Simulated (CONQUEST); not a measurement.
**Geometry relaxation, with input and output: PbTe (part 2 of 2)**

PbTe (Fm-3m, 4 atoms in the cell); Kohn-Sham DFT of a periodic cell, LDA, PseudoDojo NC LDA, no spin polarisation (CONQUEST 1.3); 3×3×2 k-mesh, fermi-dirac of 0.003 eV. The structure derives from an entry of the Crystallography Open Database. The geometry was changed: volume scaled by 0.92. The settings are looser than a standard set-up, so the numbers are not reference values.

Geometry of the input (Å; fractional positions):
```
4.4441  0.0000  0.0000
0.0000  4.4441  0.0000
0.0000  0.0000  6.2849
Pb 0.0000  0.0000  0.0000
Pb 0.5000  0.5000  0.5000
Te 0.0000  0.0000  0.5000
Te 0.5000  0.5000  0.0000
```

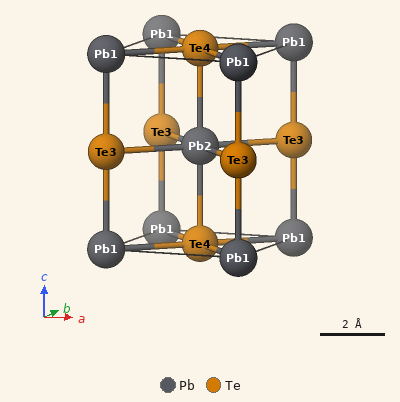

Fig. 1: The geometry at step 2 of the log (ball-and-stick view of the cell of the calculation, seen slightly off an axis; atoms are numbered from 1 in the order of the input).

### Output, continued
```
      PulayMixSC: Starting Pulay mixing, A_up =  0.500 A_dn =  0.500
      PulayMixSC: Spin non-polarised calculation.
          Harris-Foulkes Energy            :      -349.812190082382699 Ha
      PulayMixSC: Pulay iteration     1 residual:              0.10194E-01
          Harris-Foulkes Energy            :      -349.812189632884724 Ha
      PulayMixSC: Pulay iteration     2 residual:              0.56183E-04
          Harris-Foulkes Energy            :      -349.812189589358695 Ha
      PulayMixSC: Pulay iteration     3 residual:              0.14986E-04
          Harris-Foulkes Energy            :      -349.812189587667490 Ha
      PulayMixSC: Pulay iteration     4 residual:              0.41660E-05
          Harris-Foulkes Energy            :      -349.812189587529701 Ha
      PulayMixSC: Pulay iteration     5 residual:              0.52944E-06
      PulayMixSC: Reached SCF tolerance of  0.52944E-06 after      5 iterations
      | Number of electrons      =        60.000086
      |* Harris-Foulkes energy   =      -349.812189587529701 Ha
      |* DFT total energy        =      -349.812189587528337 Ha
      get_E_and_F: Change in energy during last step of electronic optimisation:  0.13779E-09
      PulayMixSC: Starting Pulay mixing, A_up =  0.500 A_dn =  0.500
      PulayMixSC: Spin non-polarised calculation.
          Harris-Foulkes Energy            :      -349.812084339997057 Ha
      PulayMixSC: Pulay iteration     1 residual:              0.10172E-01
          Harris-Foulkes Energy            :      -349.812083892628834 Ha
      PulayMixSC: Pulay iteration     2 residual:              0.55662E-04
          Harris-Foulkes Energy            :      -349.812083850441809 Ha
      PulayMixSC: Pulay iteration     3 residual:              0.14963E-04
          Harris-Foulkes Energy            :      -349.812083848831321 Ha
      PulayMixSC: Pulay iteration     4 residual:              0.41955E-05
          Harris-Foulkes Energy            :      -349.812083848698535 Ha
      PulayMixSC: Pulay iteration     5 residual:              0.51221E-06
      PulayMixSC: Reached SCF tolerance of  0.51221E-06 after      5 iterations
      | Number of electrons      =        60.000095
      |* Harris-Foulkes energy   =      -349.812083848698535 Ha
      |* DFT total energy        =      -349.812083848699217 Ha
      get_E_and_F: Change in energy during last step of electronic optimisation:  0.13279E-09

      safemin_full: Interpolating minimum

      PulayMixSC: Starting Pulay mixing, A_up =  0.500 A_dn =  0.500
      PulayMixSC: Spin non-polarised calculation.
          Harris-Foulkes Energy            :      -349.812172242755707 Ha
      PulayMixSC: Pulay iteration     1 residual:              0.78124E-02
          Harris-Foulkes Energy            :      -349.812171995893607 Ha
      PulayMixSC: Pulay iteration     2 residual:              0.43372E-04
          Harris-Foulkes Energy            :      -349.812171972191720 Ha
      PulayMixSC: Pulay iteration     3 residual:              0.11541E-04
          Harris-Foulkes Energy            :      -349.812171971312523 Ha
      PulayMixSC: Pulay iteration     4 residual:              0.30984E-05
          Harris-Foulkes Energy            :      -349.812171971239991 Ha
      PulayMixSC: Pulay iteration     5 residual:              0.39683E-06
      PulayMixSC: Reached SCF tolerance of  0.39683E-06 after      5 iterations
      | Number of electrons      =        60.000089
      |* Harris-Foulkes energy   =      -349.812171971239991 Ha
      |* DFT total energy        =      -349.812171971236978 Ha

      force: Forces on atoms (Ha/a0)
      force:  Atom   X              Y              Z
      force:     1  -0.0000000000  -0.0000000000  -0.0000000005
      force:     2  -0.0000000000  -0.0000000000  -0.0000000003
      force:     3   0.0000000000  -0.0000000000  -0.0000000003
      force:     4  -0.0000000000  -0.0000000000   0.0000000002

      force: Maximum force :        0.00000000(Ha/a0) on atom         1 in z direction
      force: Force Residual:        0.00000000 Ha/a0
      force: Total stress:         -0.97700855    -0.97700855    -0.94050311 GPa
      force: Average pressure:      0.96484007 GPa

      get_E_and_F: Change in energy during last step of electronic optimisation:  0.72532E-10

      safemin_full: exit after    3 iterations with enthalpy     -349.7831080574 Ha

      Simulation cell dimensions:     8.5270 a0 x     8.5270 a0 x    11.7603 a0

      Atomic coordinates (a0)
         Atom         X         Y         Z  Species
            1    0.0000    0.0000    0.0000        1
            2    4.2635    4.2635    5.8801        1
            3   -0.0000    0.0000    5.8801        2
            4    4.2635    4.2635   -0.0000        2

    GeomOpt - Iter:    2 MaxF:   0.00000000 Ha/a0 H:    -349.78310806 Ha MaxS:   0.05949689 GPa/
    Force Residual:              0.00000000 Ha/a0
    Maximum force:               0.00000000 Ha/a0
    Force tolerance:             0.00050000 Ha/a0
    Maximum stress:              0.05949689 GPa
    Stress tolerance:            0.20000000 GPa
    Change in stress:           -0.19828025 GPa
    Enthalpy change:            -0.00002846 Ha
    Enthalpy tolerance:          0.00001000 Ha

      safemin_full: seeking bracketing triplet of points

      PulayMixSC: Starting Pulay mixing, A_up =  0.500 A_dn =  0.500
      PulayMixSC: Spin non-polarised calculation.
          Harris-Foulkes Energy            :      -349.812157593999359 Ha
      PulayMixSC: Pulay iteration     1 residual:              0.14835E-02
          Harris-Foulkes Energy            :      -349.812157581926385 Ha
      PulayMixSC: Pulay iteration     2 residual:              0.79131E-05
          Harris-Foulkes Energy            :      -349.812157580849259 Ha
      PulayMixSC: Pulay iteration     3 residual:              0.21147E-05
          Harris-Foulkes Energy            :      -349.812157580810037 Ha
      PulayMixSC: Pulay iteration     4 residual:              0.65509E-06
      PulayMixSC: Reached SCF tolerance of  0.65509E-06 after      4 iterations
      | Number of electrons      =        60.000085
      |* Harris-Foulkes energy   =      -349.812157580810037 Ha
      |* DFT total energy        =      -349.812157580804467 Ha
      get_E_and_F: Change in energy during last step of electronic optimisation:  0.39222E-10
      PulayMixSC: Starting Pulay mixing, A_up =  0.500 A_dn =  0.500
      PulayMixSC: Spin non-polarised calculation.
          Harris-Foulkes Energy            :      -349.812142331729547 Ha
      PulayMixSC: Pulay iteration     1 residual:              0.14887E-02
          Harris-Foulkes Energy            :      -349.812142319495592 Ha
      PulayMixSC: Pulay iteration     2 residual:              0.78905E-05
          Harris-Foulkes Energy            :      -349.812142318420854 Ha
      PulayMixSC: Pulay iteration     3 residual:              0.21242E-05
          Harris-Foulkes Energy            :      -349.812142318381063 Ha
      PulayMixSC: Pulay iteration     4 residual:              0.67478E-06
      PulayMixSC: Reached SCF tolerance of  0.67478E-06 after      4 iterations
      | Number of electrons      =        60.000086
      |* Harris-Foulkes energy   =      -349.812142318381063 Ha
      |* DFT total energy        =      -349.812142318374470 Ha
      get_E_and_F: Change in energy during last step of electronic optimisation:  0.39790E-10

      safemin_full: Interpolating minimum

      PulayMixSC: Starting Pulay mixing, A_up =  0.500 A_dn =  0.500
      PulayMixSC: Spin non-polarised calculation.
          Harris-Foulkes Energy            :      -349.812163635983723 Ha
      PulayMixSC: Pulay iteration     1 residual:              0.17759E-02
          Harris-Foulkes Energy            :      -349.812163622657124 Ha
      PulayMixSC: Pulay iteration     2 residual:              0.10199E-04
          Harris-Foulkes Energy            :      -349.812163621393552 Ha
      PulayMixSC: Pulay iteration     3 residual:              0.25583E-05
          Harris-Foulkes Energy            :      -349.812163621356603 Ha
      PulayMixSC: Pulay iteration     4 residual:              0.51886E-06
      PulayMixSC: Reached SCF tolerance of  0.51886E-06 after      4 iterations
      | Number of electrons      =        60.000087
      |* Harris-Foulkes energy   =      -349.812163621356603 Ha
      |* DFT total energy        =      -349.812163621351488 Ha

      force: Forces on atoms (Ha/a0)
      force:  Atom   X              Y              Z
      force:     1   0.0000000000  -0.0000000000   0.0000000106
      force:     2  -0.0000000000   0.0000000000   0.0000000064
      force:     3  -0.0000000001   0.0000000003   0.0000000184
      force:     4   0.0000000004   0.0000000001  -0.0000000145

      force: Maximum force :        0.00000002(Ha/a0) on atom         3 in z direction
      force: Force Residual:        0.00000001 Ha/a0
      force: Total stress:         -0.99596025    -0.99596025    -1.01373546 GPa
      force: Average pressure:      1.00188532 GPa

      get_E_and_F: Change in energy during last step of electronic optimisation:  0.36948E-10

      safemin_full: exit after    3 iterations with enthalpy     -349.7831082537 Ha

      Simulation cell dimensions:     8.5265 a0 x     8.5265 a0 x    11.7582 a0

      Atomic coordinates (a0)
         Atom         X         Y         Z  Species
            1   -0.0000   -0.0000   -0.0000        1
            2    4.2633    4.2633    5.8791        1
            3    0.0000   -0.0000    5.8791        2
            4    4.2633    4.2633    0.0000        2

    GeomOpt - Iter:    3 MaxF:   0.00000002 Ha/a0 H:    -349.78310825 Ha MaxS:   0.01373546 GPa/
    Force Residual:              0.00000001 Ha/a0
    Maximum force:               0.00000002 Ha/a0
    Force tolerance:             0.00050000 Ha/a0
    Maximum stress:              0.01373546 GPa
    Stress tolerance:            0.20000000 GPa
    Change in stress:           -0.03664300 GPa
    Enthalpy change:            -0.00000020 Ha
    Enthalpy tolerance:          0.00001000 Ha

    GeomOpt converged in    3 iterations
    full_cg_run: Maximum stress below threshold:            0.01373546 GPa
    full_cg_run: Maximum force below threshold:             0.00000002 Ha/a0

    BIBLIOGRAPHY: Please consider citing the following references in the conquest.bib file

    CONQUEST:         Bowler2002pt, Miyazaki2004, Nakata2020
    Basis:            Bowler2019
    DM:               Bowler:2006xr
    Pseudopotentials: Hamann2013, Bowler2019
    Cell optimisation:Pfrommer1997
    XC references from LibXC:
      P. A. M. Dirac.,  Math. Proc. Cambridge Philos. Soc. 26, 376 (1930)

    Warnings written to file Conquest_warnings; please check
```

### File coords.dat
```
    8.3980817644     0.0000000000     0.0000000000
    0.0000000000     8.3980817644     0.0000000000
    0.0000000000     0.0000000000    11.8766811297
4
  0.0000000000   0.0000000000   0.0000000000 1 T T T
  0.5000000000   0.5000000000   0.5000000000 1 T T T
  0.0000000000   0.0000000000   0.5000000000 2 T T T
  0.5000000000   0.5000000000   0.0000000000 2 T T T
```

### File coord_next.dat
```
      8.52650586525103371      0.00000000000000000      0.00000000000000000
      0.00000000000000000      8.52650586524925558      0.00000000000000000
      0.00000000000000000      0.00000000000000000     11.75822709757406415
       4
     -0.00000000000115672     -0.00000000000011325     -0.00000000050749349     1  T  T  T
      0.49999999999939060      0.49999999999949718      0.49999999971730885     1  T  T  T
      0.00000000000260895     -0.00000000001405832      0.49999999966460179     2  T  T  T
      0.49999999998108813      0.49999999999302686      0.00000000024765445     2  T  T  T
```

### Trajectory as extended XYZ (Å, eV, eV/Å), 4 frames, from step=0 to step=3
```
4
Lattice="4.4441 0.0000 0.0000 0.0000 4.4441 0.0000 0.0000 0.0000 6.2849" Properties=species:S:1:pos:R:3:forces:R:3 step=0 energy=-9518.82589
Pb    0.0000    0.0000    0.0000    0.0000   0.0000   0.0000
Pb    2.2220    2.2220    3.1424    0.0000   0.0000   0.0000
Te    0.0000    0.0000    3.1424    0.0000   0.0000   0.0000
Te    2.2220    2.2220    0.0000    0.0000   0.0000   0.0000
4
Lattice="4.5143 0.0000 0.0000 0.0000 4.5143 0.0000 0.0000 0.0000 6.2423" Properties=species:S:1:pos:R:3:forces:R:3 step=1 energy=-9518.87647
Pb    0.0000    0.0000    0.0000    0.0000   0.0000   0.0000
Pb    2.2572    2.2572    3.1211    0.0000   0.0000   0.0000
Te    0.0000    0.0000    3.1211    0.0000   0.0000   0.0000
Te    2.2572    2.2572    0.0000    0.0000   0.0000   0.0000
4
Lattice="4.5123 0.0000 0.0000 0.0000 4.5123 0.0000 0.0000 0.0000 6.2233" Properties=species:S:1:pos:R:3:forces:R:3 step=2 energy=-9518.87413
Pb    0.0000    0.0000    0.0000    0.0000   0.0000   0.0000
Pb    2.2562    2.2562    3.1116    0.0000   0.0000   0.0000
Te    0.0000    0.0000    3.1116    0.0000   0.0000   0.0000
Te    2.2562    2.2562    0.0000    0.0000   0.0000   0.0000
4
Lattice="4.5120 0.0000 0.0000 0.0000 4.5120 0.0000 0.0000 0.0000 6.2222" Properties=species:S:1:pos:R:3:forces:R:3 step=3 energy=-9518.87390
Pb    0.0000    0.0000    0.0000    0.0000   0.0000   0.0000
Pb    2.2560    2.2560    3.1111    0.0000   0.0000   0.0000
Te    0.0000    0.0000    3.1111    0.0000   0.0000   0.0000
Te    2.2560    2.2560    0.0000    0.0000   0.0000   0.0000
```

### Results in brief

```json
{"quantity": "outcome", "value": "converged"}
{"quantity": "space group (tolerance 0.01 Å)", "value": "Fm-3m (225) → I4/mmm (139)"}
{"quantity": "electrons treated", "value": "60"}
{"quantity": "free energy", "value": "−9518.8739 eV"}
{"quantity": "Fermi energy", "value": "−3.405 eV"}
{"quantity": "gap on the k-point mesh", "value": "1.78 eV"}
{"quantity": "pressure", "value": "1.00 GPa"}
{"quantity": "final volume", "value": "126.67 Å³"}
{"quantity": "largest force (length of the vector) at the end", "value": "under 0.001 eV/Å"}
{"quantity": "final cell", "value": "a = 4.512 Å, b = 4.512 Å, c = 6.222 Å, α = 90.00°, β = 90.00°, γ = 90.00°"}
{"quantity": "hardware", "value": "1 thread of Intel Xeon (Sapphire Rapids), 16 GiB of memory available, shared host"}
```

Settings noted for this run: Diag.GammaCentred set to F; SC.AbsResidual set to T. The settings depart from the standard set-up of this series, which can bear on the numbers. Further notes kept with the run: full_cg_run:: Maximum force below threshold; consider only optimising cell. Spin–orbit coupling is left out, which matters for Pb.
